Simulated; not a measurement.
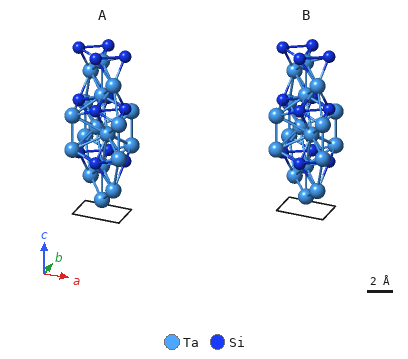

Two geometries of a slab of composition Ta$_{2}$Si (cut from the I4/mcm phase), drawn at one scale. One is the start of a relaxation, the other its converged end. Style: ball-and-stick. Shown: the cell of the calculation, outlined in the plane, without the vacuum (origin shifted), slightly off an axis.

Level of theory: DFT PBE, scalar-relativistic, plane waves, PAW. Settings: plane-wave cutoff 420 eV; k-point mesh 8 × 8 × 1; occupations gaussian; smearing width 0.1 eV; no spin polarisation; dipole correction; atoms relaxed in a fixed cell; force threshold 0.02 eV/Å; at most 60 steps.

> Which geometry has the lower energy?

Structure B is the relaxed one. Case: (1 1 0) slab, atoms relaxed. The slab is the (1 1 0) face of Ta2Si. A Ta atom moves most relative to the layer's centre: 0.28 Å along the normal (+c). Largest moves by element: Ta 0.28 Å, Si 0.03 Å. The cell stays as it was. Near-neighbour distances that change, for instance: Ta–Ta 2.861 → 2.580 Å, Ta–Ta 3.277 → 3.145 Å, Ta–Ta 3.248 → 3.121 Å, Ta–Ta 2.861 → 2.762 Å. Among the angles between lasting bonds that change: Ta–Si–Ta 146.6° → 142.9°, Ta–Si–Ta 75.8° → 73.7°. Over 4 geometry steps the energy falls by 0.623 eV per cell of the calculation. Largest force component: 3.2 eV/Å at the start, 0.0082 eV/Å at the end.

Run time: the PBE relaxation behind this (18 atoms in its input) took 16 min of wall time on 2 threads of Intel Xeon at 2.5 GHz (Skylake/Cascade Lake), with a peak memory of 1.7 GiB. Launch command: `dft run input.yaml --threads 2 --pin off --max-ram 5120MiB --backend cpu --events-out ev --progress --plain --runs-dir out`. The host was shared with other jobs. The program was a development build.
